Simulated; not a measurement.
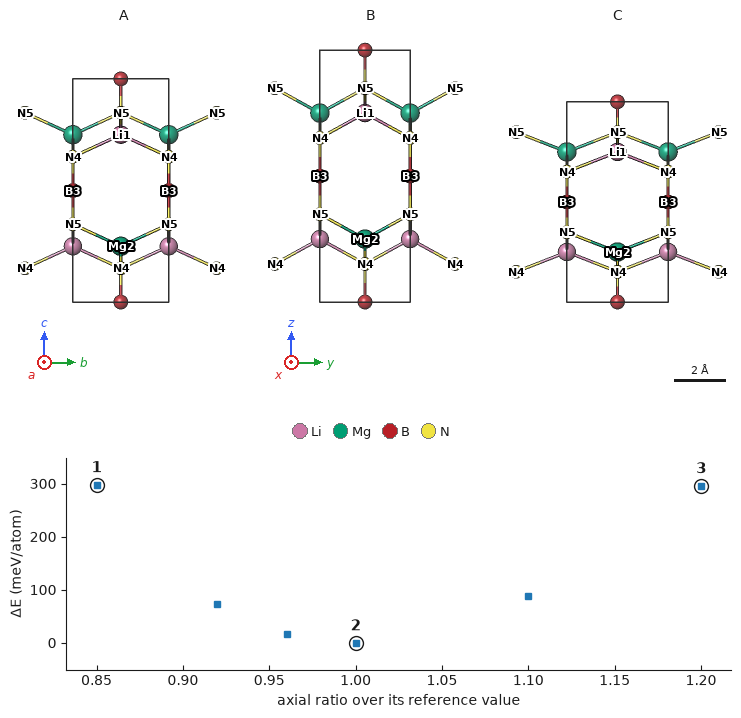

A crystal of LiMgBN$_{2}$ (I-4m2): the ratio of the cell's length along z to its lengths across, counted as 1 for the reference, is changed at fixed volume (a c/a path), with the atoms kept at their fractional coordinates. x, y and z are the Cartesian axes of the input. The frames are shuffled; the numbered points of the plot belong to them. A ball-and-stick model of the conventional cell (2 times the calculation's cell), seen along the a axis. Lengths and directions refer to the drawn axes.

Method: DFT LDA, scalar-relativistic, plane waves, PAW. (plane-wave cutoff 420 eV; k-point mesh 12 × 12 × 12; occupations gaussian; smearing width 0.05 eV; no spin polarisation). Energies (free energies at the smearing named) are counted from the cell as listed in its source, which wasn't relaxed.

Q: Which frame belongs to which numbered point?

A: Point 1 is frame C (the relative ratio 0.85, 298.0 meV/atom); 2 is frame A (the relative ratio 1.00, 0.0 meV/atom); 3 is frame B (the relative ratio 1.20, 296.1 meV/atom). Of the computed points the lowest is at the relative ratio 1.00, 0.0 meV/atom. The unrelaxed reference is under a pressure of −5.0 GPa. The distortion keeps the space group I-4m2. At the relative ratio 1.20 the cell of the drawing goes a 3.819 → 3.594 Å, b 3.819 → 3.594 Å, c 8.887 → 10.036 Å.

Cost: 6 of the runs behind this (LDA single point; inputs of 5 atoms) took 17 to 22 s of wall time each (median 20 s), on one thread (processor not recorded). Launch command: `dft run input.yaml --threads 1 --pin off --max-ram 1228MiB --backend cpu --events-out ev --progress --plain --runs-dir out`. The program was a development build.
